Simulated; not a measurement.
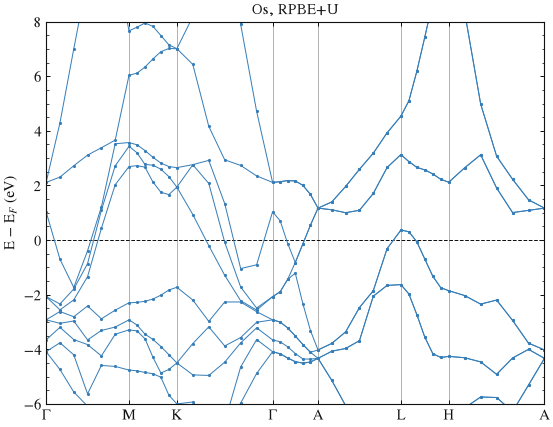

Band structure. Energies are counted from the Fermi level. The path runs straight from each named point to the next. The path has few k points, so lines between them are rough.

> What lattice type does the k path imply?

A hexagonal (primitive) lattice: the path Γ–M–K–Γ–A–L–H–A runs through the special points of its Brillouin zone.

The input:

```yaml
crystal:
  lattice:
    - [2.6200442062, 0.0, 0.0]
    - [-1.3100221031, 2.2690248417, 0.0]
    - [0.0, 0.0, 4.1394992713]
  atoms:
    - { symbol: Os, position: [0.6666666667, 0.3333333333, 0.75] }
    - { symbol: Os, position: [0.3333333333, 0.6666666667, 0.25] }
kpoints:
  mp_grid: { grid: [11, 11, 6] }
  band_path:
    path:
      - [0.0, 0.0, 0.0]
      - [0.5, 0.0, 0.0]
      - [0.3333333333, 0.3333333333, 0.0]
      - [0.0, 0.0, 0.0]
      - [0.0, 0.0, 0.5]
      - [0.5, 0.0, 0.5]
      - [0.3333333333, 0.3333333333, 0.5]
      - [0.0, 0.0, 0.5]
    npoints: 6
scf:
  occupations: { method: fermi_dirac, width: 0.05 }
hamiltonian:
  xc: rpbe
  dispersion: d3bj
  pseudopotentials: { kind: all_electron, lapw: { basis_error: 0.0005 } }
  hubbard:
    sites: [{ species: Os, l: d, u_eff: 4.5 }]
    double_counting: fll
    projectors: atomic
output:
  forces: true
  stress: true
  eigenvalues: true
  fatbands: true
  dos: { projected: true, de: 0.1, e_range: [-10, 6] }
  populations: true
```

System: hcp Os, space group P6_3/mmc (No. 194), 2 atoms in the cell, volume scaled by a factor 0.88.

Computed with an electronic-structure code: RPBE with D3(BJ) dispersion, Os d U = 4.5 eV, all-electron LAPW, no spin polarisation, no spin-orbit coupling, 11×11×6 k mesh in the self-consistent step, Fermi-Dirac smearing of 0.05 eV.

> Is there a gap at the Fermi level?

A metal: bands cross the Fermi level along this path.

> Which levels at L lie nearest to the Fermi level?

At L the nearest levels lie 1.63 eV below and 0.36 eV above the Fermi level.

U is the effective U less J, on atomic orbitals that reach past the spheres. Spin-orbit coupling is left out, which matters for Os. The cell is at 11 GPa in this functional. Bands are joined in order of energy, so crossings between the computed points show as kinks or gaps.

The run behind this (2 atoms in its input) took 68 s on one thread of Arm Neoverse V1, with a peak memory of 0.57 GiB. Launch command: `dft run input.yaml --threads 1 --pin off --max-ram 2560MiB --backend cpu --events-out ev --progress --plain --runs-dir out`. The host was shared with other jobs. The program was a development build.
